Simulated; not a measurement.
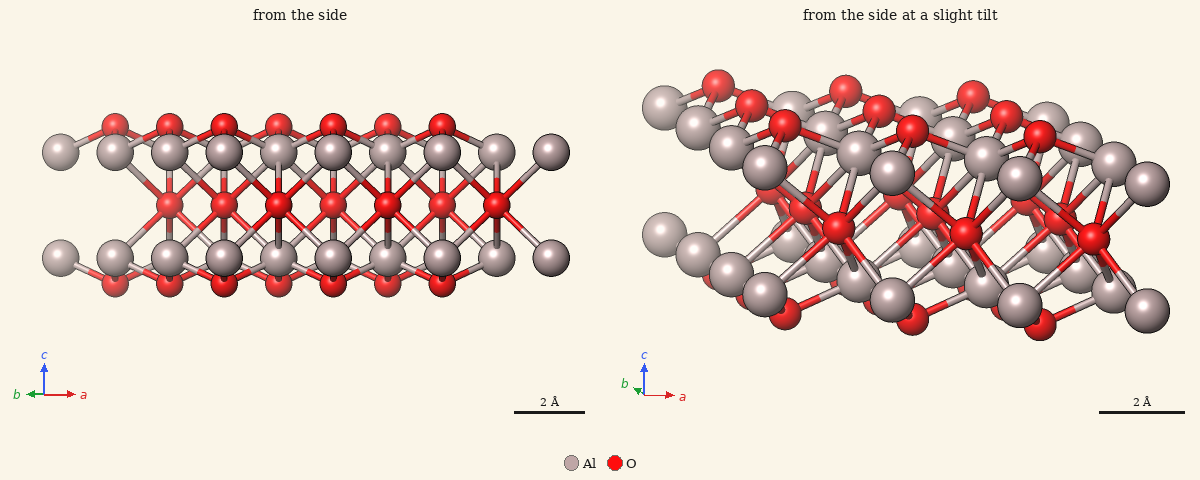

A ball-and-stick picture of a periodic slab, seen from the side and from the side at a slight tilt. The surface normal points up in side views; the vacuum is left out. 3×3 cells are drawn in the plane, with atoms at the edges repeated.

The cell holds 2 Al, 3 O.

**What is exposed at the top and at the bottom?**

The top face ends in O, the bottom face in O. The two faces are alike.

**How far apart are the outermost atoms along the normal?**

About 4.5 Å from the lowest to the highest atom.

**What layers make up the slab, from top to bottom?**

Five planes: O / Al / O / Al / O.

**What bonds hold it together?**

The coordination shell of Al holds six O in a distorted octahedral arrangement at about 1.9 to 2.3 Å. O takes two kinds of site: 2h with three Al in a trigonal pyramidal arrangement at about 1.9 Å; 1f with six Al in a trigonal prismatic arrangement at about 2.3 Å. The contacts within bonding distance build Al2O3 layers parallel to the surface.

Provenance: a structure listed in the Materials Project. The cell was then strained or its atoms displaced on purpose. A calculation with the program used it as input.

At this level of theory the run's own cell isn't at rest (stretched, at -24 GPa and forces up to 2.3 eV/Å), so its distances can differ from those at equilibrium, the more so the softer the solid.
